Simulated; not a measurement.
# TlBiTe2: a jump into a vacancy on the Bi sites, part 3 of 3

Aim: for TlBiTe2, estimate the barrier for vacancy migration on the Bi sites.

DFT PBE, scalar-relativistic, plane waves, PAW.

## 6. Half-way on the straight line, unrelaxed

The COD entry's cell or inner coordinates are ideal or old and differ from later refinements, so a difference from it is no clean test against experiment.

input.yaml reads:

```yaml
crystal:
  lattice:
    - [4.5840574806, -7.9398204613, 0.0]
    - [-4.5840574806, -7.9398204613, 0.0]
    - [0.0, -5.2932136409, -7.9843782878]
  atoms:
    - { symbol: Tl, position: [0.5, 0.5, 0.0] }
    - { symbol: Tl, position: [0.0, 0.5, 0.0] }
    - { symbol: Tl, position: [0.5, 0.0, 0.0] }
    - { symbol: Tl, position: [0.0, 0.0, 0.0] }
    - { symbol: Bi, position: [0.25, 0.0, 0.5] }
    - { symbol: Bi, position: [0.0, 0.5, 0.5] }
    - { symbol: Bi, position: [0.5, 0.5, 0.5] }
    - { symbol: Te, position: [0.2503845976, 0.2651493233, 0.7342235102] }
    - { symbol: Te, position: [0.7503849083, 0.2651490463, 0.7342232445] }
    - { symbol: Te, position: [0.2569564994, 0.7421923614, 0.7442007299] }
    - { symbol: Te, position: [0.7569570476, 0.7421923218, 0.7442006829] }
    - { symbol: Te, position: [0.7496154024, 0.7348506767, 0.2657764898] }
    - { symbol: Te, position: [0.2496150917, 0.7348509537, 0.2657767555] }
    - { symbol: Te, position: [0.7430435006, 0.2578076386, 0.2557992701] }
    - { symbol: Te, position: [0.2430429524, 0.2578076782, 0.2557993171] }
basis:
  ecutwfc: 420
kpoints:
  mp_grid: { grid: [3, 3, 4] }
hamiltonian:
  xc: pbe
scf:
  occupations: { method: gaussian, width: 0.05 }
output:
  forces: true
  stress: true
  eigenvalues: true
  write_density: true
  write_potential: true
  elf: true
  volumetric_format: npy
```

Command:

```
$ dft run input.yaml --threads 4 --pin off --max-ram 9216MiB --backend cpu --events-out ev --progress --plain --runs-dir out
```

The program printed (excerpt; [...] marks lines left out):

```text
Warning: the atoms were moved onto the symmetric positions of the space group found under crystal.symmetry.tolerance 1.0e-5 (fractional; no operation is sought that the atoms, as they stand in a round, miss by more than twice it, and no atom is moved by as much as it), and the run uses [...]
Warning: RAYON_NUM_THREADS=4 ignored (pool sized by the plan → 4); use --threads N
[...]
Pseudopotentials: kind: paw
Pseudopotential: Tl, paw, valence charge 13, recommended cutoff 420 eV (normal), Tl.paw
Pseudopotential: Bi, paw, valence charge 15, recommended cutoff 420 eV (normal), Bi.paw
[...]
  atom   2  Tl    -0.42993255     0.75129646     0.00292739
  atom   3  Tl     0.25367687     0.14149974     0.28465092
  atom   4  Tl    -0.25367687    -0.14149974    -0.28465092
  atom   5  Bi     0.00000000     0.00000000     0.00000000
  atom   6  Bi    -0.88962686    -0.51283538    -0.67861867
  atom   7  Bi     0.88962686     0.51283538     0.67861867
  atom   8  Te     0.09541128     0.09878385     0.20718711
[...]
--- Stress (GPa, compression-positive) ---
        1.437515       1.823866      -3.753602
        1.823866      -0.690050      -2.164660
       -3.753602      -2.164660       3.923707
  P = ⅓ Tr σ = 1.5571 GPa (15.571 kbar)
--- Band table (eV; the first three rows and the last of 19) ---
[...]
```

It took 42 s on 4 threads of Arm Neoverse V1, shared host; peak memory 2.4 GiB.

The maps below are laid out on this run's own conventional cell (a, b, c = 15.880, 9.168, 9.580 Å).

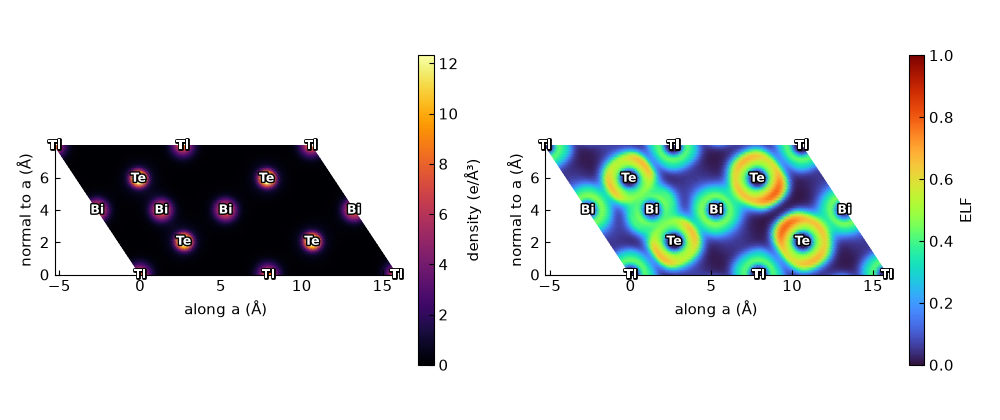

Density (left) and ELF (right) in a lattice plane of the grid's cell (edges 15.88 and 9.58 Å, at 0.000 of the third edge), which holds Tl and Bi and Te. Only atoms in the plane are labelled; the density scale stops at 12.32 e/Å³. Both are smooth fields of the valence electrons: close to the nuclei they are not physical.

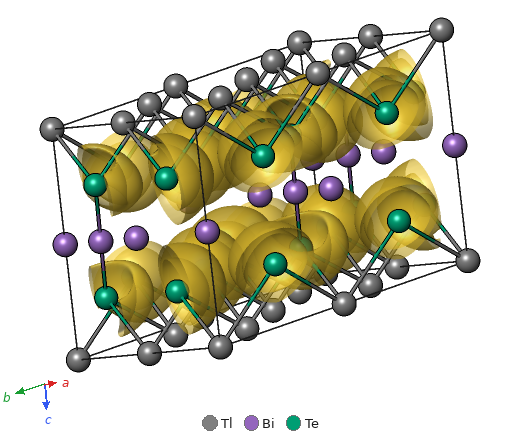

Surface of ELF = 0.60, drawn in one cell.

The highest ELF values outside the cores: 0.79 beside Te, off the lines to its neighbours, 1.5 Å from Te; 0.66 on the Te–Bi line, 1.3 Å from Te.

## 7. A band between the two ends

The two relaxed ends go in as crystal.atoms and final_atoms; 5 inner images and the ends make 7 in all. The order of the saddle is not checked (order_check: false).

input.yaml reads:

```yaml
crystal:
  lattice:
    - [4.5840574806, -7.9398204613, 0.0]
    - [-4.5840574806, -7.9398204613, 0.0]
    - [0.0, -5.2932136409, -7.9843782878]
  atoms:
    - { symbol: Tl, position: [0.5, 0.5, 0.0] }
    - { symbol: Tl, position: [0.0, 0.5, 0.0] }
    - { symbol: Tl, position: [0.5, 0.0, 0.0] }
    - { symbol: Tl, position: [0.0, 0.0, 0.0] }
    - { symbol: Bi, position: [0.5, 0.0, 0.5] }
    - { symbol: Bi, position: [0.0, 0.5, 0.5] }
    - { symbol: Bi, position: [0.5, 0.5, 0.5] }
    - { symbol: Te, position: [0.2587436997, 0.2587436997, 0.7240116973] }
    - { symbol: Te, position: [0.7420261442, 0.2715544201, 0.7444347543] }
    - { symbol: Te, position: [0.2715544201, 0.7420261442, 0.7444347543] }
    - { symbol: Te, position: [0.7423591483, 0.7423591483, 0.7439660427] }
    - { symbol: Te, position: [0.7412563003, 0.7412563003, 0.2759883027] }
    - { symbol: Te, position: [0.2579738558, 0.7284455799, 0.2555652457] }
    - { symbol: Te, position: [0.7284455799, 0.2579738558, 0.2555652457] }
    - { symbol: Te, position: [0.2576408517, 0.2576408517, 0.2560339573] }
basis:
  ecutwfc: 420
kpoints:
  mp_grid: { grid: [3, 3, 4] }
hamiltonian:
  xc: pbe
scf:
  occupations: { method: gaussian, width: 0.05 }
output:
  forces: true
neb:
  images: 5
  f_tol: 0.05
  max_iterations: 60
  order_check: false
  final_atoms:
    - { symbol: Tl, position: [0.5, 0.5, 0.0] }
    - { symbol: Tl, position: [0.0, 0.5, 0.0] }
    - { symbol: Tl, position: [0.5, 0.0, 0.0] }
    - { symbol: Tl, position: [0.0, 0.0, 0.0] }
    - { symbol: Bi, position: [0.0, 0.0, 0.5] }
    - { symbol: Bi, position: [0.0, 0.5, 0.5] }
    - { symbol: Bi, position: [0.5, 0.5, 0.5] }
    - { symbol: Te, position: [0.2420254954, 0.2715549469, 0.7444353231] }
    - { symbol: Te, position: [0.7587436725, 0.2587436725, 0.7240117347] }
    - { symbol: Te, position: [0.2423585787, 0.7423585787, 0.7439667055] }
    - { symbol: Te, position: [0.7715549469, 0.7420254954, 0.7444353231] }
    - { symbol: Te, position: [0.7579745046, 0.7284450531, 0.2555646769] }
    - { symbol: Te, position: [0.2412563275, 0.7412563275, 0.2759882653] }
    - { symbol: Te, position: [0.7576414213, 0.2576414213, 0.2560332945] }
    - { symbol: Te, position: [0.2284450531, 0.2579745046, 0.2555646769] }
  climbing: false
```

Command:

```
$ dft run input.yaml --threads 4 --pin off --max-ram 9216MiB --backend cpu --events-out ev --progress --plain --runs-dir out
```

The program printed:

```text
Warning: neb: disabling space-group detection — the band's intermediate images generally break the endpoint symmetry, so no spatial operation reduces the k-mesh or symmetrises the density, except that a semilocal band can use its path's symmetry ahead of convergence; time reversal is kept, so that k and −k are solved as one point where they differ and the mesh holds both, and exact exchange and, on two spinor components, a DFT+U term hold to it where the run has them: on two components no moment then forms, and a state that bears one, which a typed moment (crystal.atoms[].spin; refused beside efield: under a hybrid functional) reaches, can lie lower, under hf by electronvolts; crystal.symmetry.detect: false (a key that needs symmetry detection or time reversal refuses this as the deck is read) with time_reversal: false beside it drops time reversal too
Warning: RAYON_NUM_THREADS=4 ignored (pool sized by the plan → 4); use --threads N
[... 10 set-up lines as earlier in the session ...]
parallel-image band execution: 3 concurrent image workers
NEB image 0
Crystal: 15 atoms, lattice volume = 581.208 Å³
Basis set: ecut = 420 eV, 11307 PW (Γ), exchange–correlation on 128×128×144 points (8 copies of the dense FFT grid, shifted against one another)
Bands: 135, of which v1, the nominal top of the filled ones, is band 113 counted from 1 (112 counted from 0)
Symmetry: 1 space group operations
k-points: 19 of 36 (time reversal used)
[... 10 set-up lines as earlier in the session ...]
SCF iter   1: F=—  HF=-138808.471155 eV  |F-HF|=—  |Δ(HF+E_count)|=         —  Δρ=2.02e-3  dr2=4.62e-2  ethr=1.77e-3  ⟨swp⟩=6.2  Hψ=10039  notcnv=0  defer=54
preconditioner: auto → LDOS  [metal: Δε(μ)=0.011 eV  Ē_g=9.947 eV  σ=0.050 eV  W_gap=0.12  n_scr=118 (ndim 8)  ℏωp=16.5 eV  f_vac=0.078  D(μ)=16.41/eV (n_scr^D=118)  β→1.0]
SCF iter   2: F=—  HF=-138808.453347 eV  |F-HF|=—  |Δ(HF+E_count)|=   1.78e-2  Δρ=7.65e-4  dr2=4.01e-3  ethr=2.05e-5  ⟨swp⟩=2.0  Hψ=4415  notcnv=0  defer=234
SCF iter   3: F=—  HF=-138808.453044 eV  |F-HF|=—  |Δ(HF+E_count)|=   3.03e-4  Δρ=2.88e-4  dr2=5.76e-4  ethr=1.78e-6  ⟨swp⟩=2.0  Hψ=4422  notcnv=0  defer=234
SCF iter   4: F=—  HF=-138808.452917 eV  |F-HF|=—  |Δ(HF+E_count)|=   1.27e-4  Δρ=8.45e-5  dr2=8.60e-5  ethr=2.56e-7  ⟨swp⟩=2.0  Hψ=4422  notcnv=0  defer=234
SCF iter   5: F=—  HF=-138808.453141 eV  |F-HF|=—  |Δ(HF+E_count)|=   2.24e-4  Δρ=4.01e-5  dr2=2.11e-5  ethr=3.82e-8  ⟨swp⟩=2.0  Hψ=4422  notcnv=0  defer=234
SCF iter   6: F=—  HF=-138808.453137 eV  |F-HF|=—  |Δ(HF+E_count)|=   3.70e-6  Δρ=1.04e-5  dr2=1.24e-6  ethr=9.38e-9  ⟨swp⟩=2.0  Hψ=4422  notcnv=0  defer=234
SCF iter   7: F=—  HF=-138808.453137 eV  |F-HF|=—  |Δ(HF+E_count)|=   3.50e-8  Δρ=2.58e-6  dr2=1.11e-7  ethr=5.50e-10  ⟨swp⟩=2.3  Hψ=3510  notcnv=0  defer=234
SCF iter   8: F=-138808.453137 eV  HF=-138808.453137 eV  |F-HF|=4.71e-9  |Δ(HF+E_count)|=   6.17e-9  Δρ=7.98e-7  dr2=7.43e-9  ethr=4.44e-11  ⟨swp⟩=4.0  Hψ=7191  notcnv=0
SCF 1 converged in 8 iterations: F = -138808.453137 eV  dr2 = 7.43e-9
NSCF: frozen V_eff on 19 k-points
NEB image 6
[... 8 lines left out ...]
SCF 2 converged in 8 iterations: F = -138808.453137 eV  dr2 = 7.41e-9
NSCF: frozen V_eff on 19 k-points
NEB end point (image 0): max|allowed force component| = 5.070e-3 eV/Å (the criterion of neb.relax_end_points is 1.000e-2)
NEB end point (image 6): max|allowed force component| = 5.079e-3 eV/Å (the criterion of neb.relax_end_points is 1.000e-2)
NEB image 1
[... 10 lines left out ...]
SCF 3 converged in 9 iterations: F = -138807.710298 eV  dr2 = 1.28e-8
NEB image 2
[... 9 lines left out ...]
SCF 4 converged in 8 iterations: F = -138805.334678 eV  dr2 = 9.59e-8
NEB image 3
[... 9 lines left out ...]
SCF 5 converged in 8 iterations: F = -138803.693410 eV  dr2 = 4.37e-8
NEB image 4
[... 8 lines left out ...]
SCF 6 converged in 8 iterations: F = -138805.334679 eV  dr2 = 9.60e-8
NEB image 5
[... 9 lines left out ...]
SCF 7 converged in 9 iterations: F = -138807.710299 eV  dr2 = 1.26e-8
NEB iter   1: max|band force component| = 5.428e0 eV/Å  barrier→ = 4.7597 eV  barrier← = 4.7597 eV  Δτ_max = 0.2000 Å  (58 SCF iters)
[... from here on, the SCF cycles and remarks between the steps are left out, and one step in 2 is shown ...]
NEB iter   2: max|band force component| = 2.312e0 eV/Å  barrier→ = 2.3211 eV  barrier← = 2.3211 eV  Δτ_max = 0.1924 Å  (43 SCF iters)
NEB iter   4: max|band force component| = 2.906e-1 eV/Å  barrier→ = 0.9984 eV  barrier← = 0.9984 eV  Δτ_max = 0.1961 Å  (41 SCF iters)
```

It took 32 min on 4 threads of Arm Neoverse V1, shared host.

The run hit its time limit, so its numbers aren't used.

## 8. The path

How the band settled:

| iteration | largest band force (eV/Å) | highest image (eV) |
| --- | --- | --- |
| 1 | 5.428 | 4.760 |
| 2 | 2.312 | 2.321 |
| 3 | 1.171 | 1.582 |
| 4 | 0.291 | 0.998 |

The last band, not converged; the path length counts the moves of all atoms, and energies start from image 0:

| image | path (Å) | energy (eV) | atom 5: x, y, z (Å) |
| --- | --- | --- | --- |
| 0 | 0.000 | 0.000 | 2.29, -6.62, -3.99 |
| 1 | 0.927 | 0.233 | 1.95, -6.02, -3.99 |
| 2 | 1.855 | 0.755 | 1.56, -5.36, -3.99 |
| 3 | 2.782 | 0.998 | 1.15, -4.63, -3.99 |
| 4 | 3.709 | 0.755 | 0.73, -3.91, -3.99 |
| 5 | 4.636 | 0.233 | 0.34, -3.24, -4.00 |
| 6 | 5.564 | 0.000 | 0.00, -2.65, -3.99 |

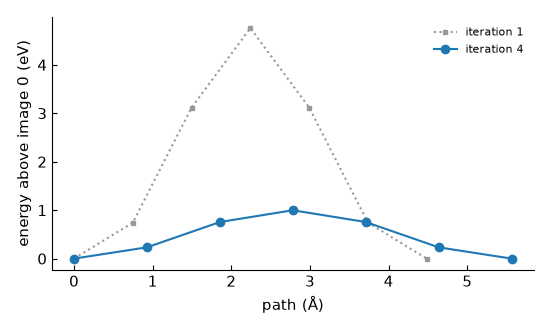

Energy along the first and the last band; lines join the images.

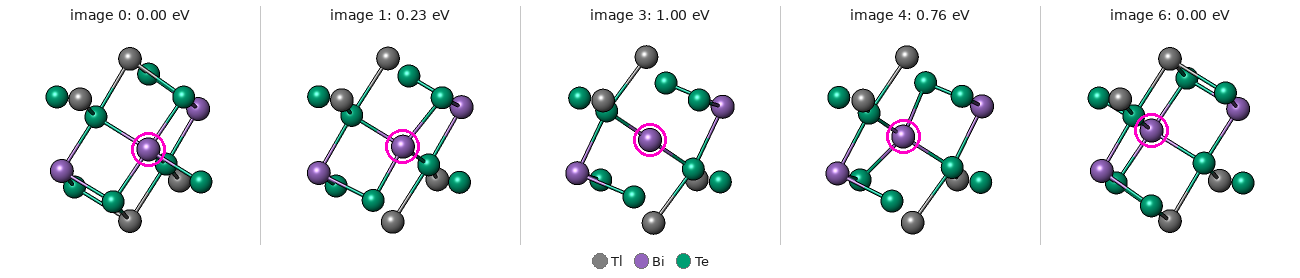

Images of the last band. Atom 5 is ringed. Each atom of the cell is drawn once, at one copy chosen for all pictures, so bonds across the cell's faces may be missing.

The highest image, positions (Å) and true forces (eV/Å):

```xyz
15
Lattice="4.584 -7.940 0.000 -4.584 -7.940 0.000 0.000 -5.293 -7.984" Properties=species:S:1:pos:R:3:forces:R:3 pbc="T T T" image=3
Tl    0.152   -8.231   -0.001    0.089   -0.182   -0.002
Tl   -2.444   -3.679    0.001   -0.089    0.182    0.002
Tl    2.164   -4.046    0.170    0.015    0.009   -0.004
Tl    0.128    0.076   -0.170   -0.015   -0.009    0.004
Bi    1.146   -4.632   -3.992    0.000    0.000    0.000
Bi   -2.524   -6.747   -4.001   -0.027   -0.021   -0.109
Bi    0.232  -10.456   -3.983    0.027    0.021    0.109
Te    0.052   -7.640   -5.648    0.058    0.186    0.212
Te    2.582  -12.014   -5.651    0.186   -0.040    0.228
Te   -1.951  -11.702   -6.390    0.273    0.155   -0.291
Te    0.010  -15.884   -5.879    0.088    0.063   -0.039
Te   -0.290  -13.129   -2.334   -0.186    0.040   -0.228
Te   -2.345   -9.563   -2.336   -0.058   -0.186   -0.212
Te    2.282   -9.258   -2.106   -0.088   -0.063    0.039
Te   -0.341   -5.501   -1.595   -0.273   -0.155    0.291
```

## 9. What came out

The summary covers parts 1 to 3.

```
                                quantity                             value
half-way point above the relaxed vacancy                           0.42 eV
       straight-line midpoint, unrelaxed                           4.76 eV
                                    band  not converged after 4 iterations
```

**Reading.** The half-way point lies 0.42 eV above the relaxed vacancy, with the atom 0.00 Å off the straight line; that is the barrier if the point is a first-order saddle. The band did not converge, so it gives no barrier. A cell of 15 atoms lets the vacancy feel its images, so the value is not converged with size. Spin-orbit coupling is left out for Bi, Te, Tl.
